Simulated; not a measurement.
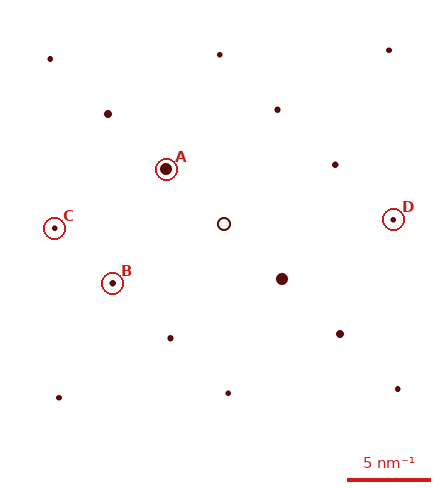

Simulated selected-area electron diffraction pattern (200 kV, kinematic approximation, thin crystal, B = 0.5 Å² for all atoms). The zone axis points towards the electron source and the pattern is seen from the source side.

Crystal: CdS, space group F-43m (No. 216), a = 5.88 Å. Structure: the geometry relaxed with DFT r2SCAN, scalar-relativistic, plane waves, PAW.

| atom | site | symmetry | x | y | z |
| --- | --- | --- | --- | --- | --- |
| Cd | 4a | -43m | 0.0000 | 0.0000 | 0.0000 |
| S | 4d | -43m | 0.2500 | 0.2500 | 0.7500 |

Spot A is indexed -2 2 0 and spot B -2 0 4.

**Index the other marked spots.**

C = A + B = -4 2 4 (d = 0.980 Å). D = −A − B = 4 -2 -4 (d = 0.980 Å).

**Give [uvw].**

The cross product of A and B is parallel to [221]; every spot obeys hu + kv + lw = 0.

**What are the spacings of A and B and the angle between them?**

d(A) = 2.078 Å, d(B) = 1.314 Å, and the angle is 71.6°.

Time and hardware: the r2SCAN cell relaxation behind this (2 atoms in its input) took 17 s of wall time on one thread (processor not recorded). The program was a development build.
